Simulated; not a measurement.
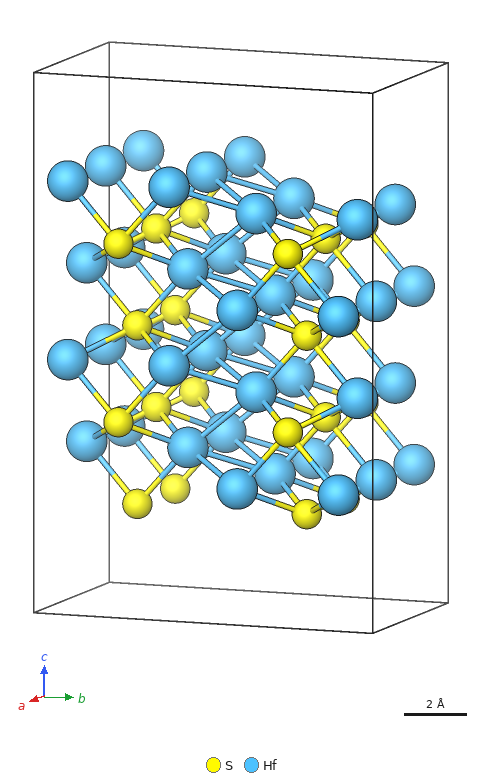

**Figure 1.** The structure (ball-and-stick view of the 2 × 1 repeat of the cell, with the vacuum cut short, seen slightly off an axis). An atom can appear more than once, as a periodic image.

**Hf2S: single-point calculation (part 1 of 2)**

- system: Hf2S (slab, 24 atoms in the cell)
- method: DFT PBE, scalar-relativistic, plane waves, PAW, no spin polarisation

The structure derives from a Materials Project entry. It belongs to a series of runs on one base structure; here: (1 0 0) slab cut from the bulk. Figures and captions count atoms from 1; the log counts them from 0 in places.

### What the program printed
```
Engine: dft, x86_64-unknown-linux-gnu
Pseudopotentials: kind: paw
Pseudopotential: S, paw, valence charge 6, recommended cutoff 420 eV (normal), S.paw
Pseudopotential: Hf, paw, valence charge 26, recommended cutoff 420 eV (normal), Hf.paw
Functional definition: PBE
  parameter kappa = 0.804
  parameter beta = 0.06672455060314922
  exchange = pbe_x(kappa = kappa, mu = beta*pi^2/3)
  correlation = pbe_c(beta = beta)
Crystal: 24 atoms, lattice volume = 1030.294 Å³
Basis set: ecut = 420 eV, 20219 PW (Γ), exchange–correlation on 48×160×360 points (8 copies of the dense FFT grid, shifted against one another)
Bands: 279, of which v1, the nominal top of the filled ones, is band 232 counted from 1 (231 counted from 0)
Symmetry: 4 space group operations
Space group: Pmm2 (ITA 25), of the structure as read, at distance tolerance 1.0e-4 Å
k-points: 12 of 30
Non-local potential: S, projectors of the file, l = 0: 2, l = 1: 2, l = 2: 2
Non-local potential: Hf, projectors of the file, l = 0: 3, l = 1: 2, l = 2: 2, l = 3: 3
PAW form: soft (Blöchl's): semilocal exchange-correlation on the pseudo side does not see the compensation charge
PAW one-centre angular grid: S, 110 points (default); XC on 64 Gauss nodes
PAW one-centre angular grid: Hf, 590 points (default); XC on 64 Gauss nodes
Initial density: superposition of atomic densities (neutral atoms: chi_scale 0, normalization atom), corrected by the library's trained network
Initial wavefunctions: pseudopotential atomic-orbital guess
Functional: x = pbe(κ = 0.804, μ = 0.2195149727645171), c = pbe(β = 0.06672455060314922)
SCF iter   1: F=—  HF=-258772.293528 eV  |F-HF|=—  |Δ(HF+E_count)|=         —  Δρ=5.99e-3  dr2=8.41e0  ethr=1.77e-3  p=0.193 e·Å  D=3.39e-2 V/Å  ΔV_dip=-0.87 eV  dr2_dipole=5.13e0  V_vac-E_F(+/−)=3.97/4.84 eV  ⟨swp⟩=7.2  Hψ=12957  notcnv=0  defer=70
efield: sawtooth ramp at fractional position 0.9800 (placed from the atoms, in the widest stretch of the axis that holds none; the zero of the levels goes with the place), width 0.0400; the density the first Hamiltonian is built on has a dipole p = 0.193 e·Å; the dipole correction subtracts the counter field D = 3.39e-2 V/Å, which shifts the + side's vacuum level by -0.87 eV against the − side's; the planar-averaged density in the ramp window peaks in size at 2.5e-5 e/Å³
preconditioner: auto → LDOS  [metal: Δε(μ)=0.013 eV  Ē_g=16.665 eV  σ=0.100 eV  W_gap=0.07  n_scr=244 (ndim 8)  ℏωp=24.0 eV  f_vac=0.489  D(μ)=17.06/eV (n_scr^D=72)  β→1.0]
SCF iter   2: F=—  HF=-258772.189462 eV  |F-HF|=—  |Δ(HF+E_count)|=   1.04e-1  Δρ=3.53e-3  dr2=2.15e0  ethr=1.77e-3  p=0.156 e·Å  D=2.74e-2 V/Å  ΔV_dip=-0.70 eV  dr2_dipole=1.24e0  V_vac-E_F(+/−)=4.00/4.70 eV  ⟨swp⟩=2.0  Hψ=3966  notcnv=0  defer=423
SCF iter   3: F=—  HF=-258772.139566 eV  |F-HF|=—  |Δ(HF+E_count)|=   4.99e-2  Δρ=9.00e-4  dr2=7.32e-2  ethr=4.63e-4  p=0.168 e·Å  D=2.95e-2 V/Å  ΔV_dip=-0.76 eV  dr2_dipole=2.52e-2  V_vac-E_F(+/−)=3.95/4.71 eV  ⟨swp⟩=2.5  Hψ=3291  notcnv=0  defer=423
SCF iter   4: F=—  HF=-258772.142845 eV  |F-HF|=—  |Δ(HF+E_count)|=   3.28e-3  Δρ=4.51e-4  dr2=5.99e-3  ethr=1.58e-5  p=0.170 e·Å  D=2.99e-2 V/Å  ΔV_dip=-0.77 eV  dr2_dipole=1.84e-4  V_vac-E_F(+/−)=3.92/4.69 eV  ⟨swp⟩=1.7  Hψ=3915  notcnv=0  defer=401
SCF iter   5: F=—  HF=-258772.143064 eV  |F-HF|=—  |Δ(HF+E_count)|=   2.19e-4  Δρ=2.23e-4  dr2=1.33e-3  ethr=1.29e-6  p=0.176 e·Å  D=3.09e-2 V/Å  ΔV_dip=-0.80 eV  dr2_dipole=3.53e-6  V_vac-E_F(+/−)=3.90/4.70 eV  ⟨swp⟩=2.2  Hψ=5519  notcnv=0  defer=401
SCF iter   6: F=—  HF=-258772.143154 eV  |F-HF|=—  |Δ(HF+E_count)|=   8.93e-5  Δρ=8.70e-5  dr2=1.87e-4  ethr=2.87e-7  p=0.178 e·Å  D=3.13e-2 V/Å  ΔV_dip=-0.81 eV  dr2_dipole=2.36e-5  V_vac-E_F(+/−)=3.89/4.69 eV  ⟨swp⟩=2.7  Hψ=5602  notcnv=0  defer=401
SCF iter   7: F=—  HF=-258772.143239 eV  |F-HF|=—  |Δ(HF+E_count)|=   8.54e-5  Δρ=4.98e-5  dr2=7.45e-5  ethr=4.04e-8  p=0.180 e·Å  D=3.17e-2 V/Å  ΔV_dip=-0.82 eV  dr2_dipole=3.74e-6  V_vac-E_F(+/−)=3.88/4.69 eV  ⟨swp⟩=2.8  Hψ=5740  notcnv=0  defer=401
SCF iter   8: F=—  HF=-258772.144126 eV  |F-HF|=—  |Δ(HF+E_count)|=   8.87e-4  Δρ=1.99e-5  dr2=1.42e-5  ethr=1.61e-8  p=0.181 e·Å  D=3.18e-2 V/Å  ΔV_dip=-0.82 eV  dr2_dipole=3.56e-6  V_vac-E_F(+/−)=3.87/4.69 eV  ⟨swp⟩=2.0  Hψ=5602  notcnv=0  defer=401
SCF iter   9: F=—  HF=-258772.144131 eV  |F-HF|=—  |Δ(HF+E_count)|=   4.64e-6  Δρ=8.22e-6  dr2=2.00e-6  ethr=3.06e-9  p=0.182 e·Å  D=3.19e-2 V/Å  ΔV_dip=-0.82 eV  dr2_dipole=4.78e-7  V_vac-E_F(+/−)=3.87/4.69 eV  ⟨swp⟩=2.2  Hψ=5034  notcnv=0  defer=401
SCF iter  10: F=—  HF=-258772.144132 eV  |F-HF|=—  |Δ(HF+E_count)|=   1.31e-6  Δρ=3.19e-6  dr2=2.91e-7  ethr=4.30e-10  p=0.182 e·Å  D=3.19e-2 V/Å  ΔV_dip=-0.82 eV  dr2_dipole=8.02e-8  V_vac-E_F(+/−)=3.87/4.69 eV  ⟨swp⟩=2.2  Hψ=4510  notcnv=0  defer=401
SCF iter  11: F=-258772.144133 eV  HF=-258772.144133 eV  |F-HF|=6.42e-8  |Δ(HF+E_count)|=   2.79e-7  Δρ=1.36e-6  dr2=3.26e-8  ethr=2.16e-11  p=0.182 e·Å  D=3.19e-2 V/Å  ΔV_dip=-0.82 eV  dr2_dipole=1.00e-11  V_vac-E_F(+/−)=3.87/4.69 eV  ⟨swp⟩=15.7  Hψ=16993  notcnv=0
SCF 1 converged in 11 iterations: F = -258772.144133 eV  dr2 = 3.26e-8
  greatest PAW one-centre occupation: 0.998 electrons in one spin orbital (limit 2), on the Hf atom at site 5 (counted from 0), in its partial waves of l = 0
```

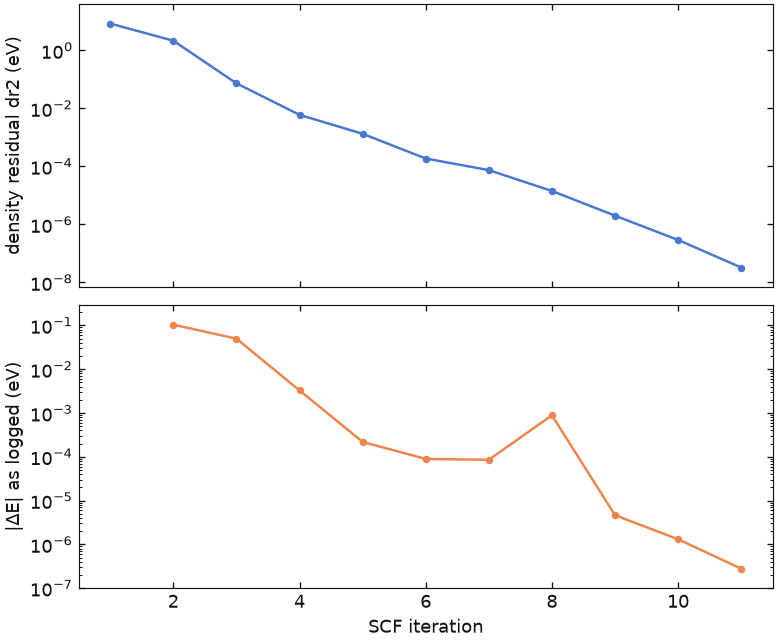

**Figure 2.** Convergence of the self-consistent field: density residual dr2 and size of the energy change against the SCF iteration. The residual falls at every step.

```
SCF converged after 11 iterations
Free energy (F): -258772.144133 eV
Harris-Foulkes:  -258772.144133 eV  (|F-HF|=6.42e-8)
Internal energy: -258772.053558 eV  (E = F + TS)
E sigma→0 (E₀):  -258772.098845 eV
Entropy (-TS):   -0.090574 eV (-3.774 meV/atom)
Fermi energy:    5.959371 eV
Dipole field:    D = 0.031940 V/Å  (p = 0.181861 e·Å, saw-weighted, corrected)
Work function:   Φ+ = 3.8696 eV   Φ− = 4.6924 eV
Levels:          The Fermi level and band energies are counted from a zero that moves with the ramp; work functions are not
--- Per-component energies (eV) ---
  E_band       = -5490.906473
  E_kinetic    = 7610.937342
  E_local      = -719650.730667  (includes V_loc(G=0)·N_el)
  E_nonlocal   = -19689.154312
  E_hartree    = 354220.167818
  E_xc         = -5568.021700
  E_vxc        = -4946.209576  (∫ρ·V_xc dr)
  E_paw        = -115632.743647  (= ΣΔE_a)
  E_vpaw       = 22748.865374  (= ΣTr[D̂ρ^β])
  E_aug_tail   = -0.000007  (compensation charges beyond the density's cutoff)
  E_efield     = 0.002904  (sawtooth field / dipole correction)
  E_vefield    = -4.992647  (∫n·V_field dr)
  E_ewald      = 239937.488711
  E_smearing   = -0.090574  (= −TS)
  E_closure    = -0.000000  (closes the sum)
  Σ components = -258772.144133   (vs F -258772.144133, Δ=0.00e0)
--- Forces (eV/Å), atoms counted from 1 ---
  atom   1  S     -0.00000000     0.00000000     1.48820961
  atom   2  S      0.00000000    -0.00000000    -0.27997831
  atom   3  Hf    -0.00000000     0.86459508     0.44192213
  atom   4  Hf     0.00000000    -0.86459508     0.44192213
  atom   5  Hf     0.00000000     0.85576486    -1.45090355
  atom   6  Hf     0.00000000    -0.85576486    -1.45090355
  atom   7  S     -0.00000000    -0.00000000     0.79345510
  atom   8  S      0.00000000     0.00000000    -0.29003622
  atom   9  Hf    -0.00000000     0.00416689     0.18198191
  atom  10  Hf    -0.00000000    -0.00416689     0.18198191
  atom  11  Hf    -0.00000000     0.09131061     0.08615957
  atom  12  Hf     0.00000000    -0.09131061     0.08615957
  atom  13  S     -0.00000000    -0.00000000     0.07709135
  atom  14  S      0.00000000    -0.00000000    -0.00543681
  atom  15  Hf    -0.00000000     0.13470934    -0.05366029
  atom  16  Hf     0.00000000    -0.13470934    -0.05366029
  atom  17  Hf    -0.00000000     0.05725896     0.00477290
  atom  18  Hf     0.00000000    -0.05725896     0.00477290
  atom  19  S     -0.00000000     0.00000000     0.45287728
  atom  20  S      0.00000000     0.00000000    -0.17877481
  atom  21  Hf     0.00000000    -0.67403506     0.19074794
  atom  22  Hf    -0.00000000     0.67403506     0.19074794
  atom  23  Hf     0.00000000     0.19296864    -0.42970278
  atom  24  Hf     0.00000000    -0.19296864    -0.42970278
  max |Σ_I F_I| component: 4.29e-5 eV/Å
--- Stress (GPa, compression-positive) ---
       -2.062254       0.000000       0.000000
        0.000000      -1.962778       0.000000
        0.000000       0.000000      -0.686074
  P = ⅓ Tr σ = -1.5704 GPa (-15.704 kbar)
--- Band table (eV; the first three rows and the last of 12) ---
  k-point 0: bands = ["-56.7416", "-56.7394", "-56.6975", "-56.6950", "-56.3211", "-56.3185", "-56.3183", "-56.3157", "-56.2920", "-56.2894", ... 69 levels left out ..., "-6.7145", "-6.7118", "-6.7116", "-6.7099", "-6.6969", "-6.6967", "-6.6950", "-6.6736", "-6.6635", "-6.6567", "-6.6567", "-6.6510", "-6.6495", "-6.6491", "-6.6466", "-6.6447", "-6.6031", "-6.5965", "-6.5901", "-6.5868", "-6.3086", "-6.3069", "-6.3029", "-6.3013", "-6.2994", "-6.2977", "-6.2966", "-6.2950", "-6.2937",
      "-6.2908", "-6.2890", "-6.2879", "-6.2872", "-6.2855", "-6.2844", "-6.2835", "-6.2823", "-6.2810", "-6.2799", "-6.2788", "-6.2783", "-6.2765", "-6.2740", "-6.2731", "-6.2695", "-6.2687", "-6.2670", "-6.2653", "-6.2642", "-6.2612", "-6.2568", "-6.2566", "-6.2566", "-6.2542", "-6.2519", "-6.2514", "-6.2503", "-6.2473", "-6.2466", "-6.2457", "-6.2456", "-6.2451", "-6.2401", "-6.2359", "-6.2355", "-6.2349", "-6.2348", "-6.2342", "-6.2329",
      "-6.2307", "-6.2306", "-6.2299", "-6.2265", "-6.2261", "-6.2256", "-6.2249", "-6.2220", "-6.2211", "-6.2207", "-6.2206", "-6.2180", "-6.2157", "-6.2149", "-6.2096", "-6.2093", "-6.2065", "-6.2062", "-6.1999", "-6.1937", "-6.1930", "-6.1563", "-6.1510", "-6.1455", "-6.1431", "-6.1375", "-6.1176", "-6.1171", "-6.1152", "-6.1105", "-6.0862", "-6.0833", "-6.0711", "-6.0699", "-6.0677", "-5.6954", "-1.5685", "-0.9682", "-0.8714", "-0.8187",
      "-0.7172", "-0.2985", "-0.0837", "-0.0350", "0.0342", "0.3156", "0.6918", "1.0852", "1.5157", "1.6297", "1.8541", "2.0139", "2.1831", "2.3152", "2.5119", "2.5962", "2.6641", "2.7334", "2.8759", "2.9888", "3.1087", "3.2162", "3.2688", "3.5995", "3.6705", "3.7254", "3.7771", "3.9737", "4.0243", "4.0267", "4.5665", "4.6566", "4.8051", "4.9360", "4.9926", "5.2919", "5.3408", "5.5117", "5.6093", "5.6789",
      "5.7626", "5.7837", "5.8552", "5.9780", "6.0187", "6.0605", "6.2907", "6.3406", "6.4016", "6.5113", "6.5988", "6.7685", "6.7889", "6.8827", "6.8922", "7.0095", "7.0299", "7.1294", "7.1539", "7.2083", "7.2619", "7.3115", "7.5944", "7.6115", "7.6647", "7.8215", "7.8537", "8.0646", "8.1008", "8.2314", "8.3455", "8.3981", "8.5081", "8.5524", "8.5879", "8.6193", "8.7691", "8.8575", "8.9061", "8.9544",
      "8.9612", "9.0785", "9.0902", "9.0959", "9.1302", "9.4245", "9.4297", "9.6097", "9.6409", "9.6425", "9.6718"]
```

The PBE single point behind this (24 atoms in its input) took 4 min of wall time on 2 threads of Intel Xeon at 2.7 GHz, with a peak memory of 4 GiB. Launch command: `dft run input.yaml --threads 2 --pin off --max-ram 5120MiB --backend cpu --events-out ev --progress --plain --runs-dir out`. The host was shared with other jobs. The program was a development build.
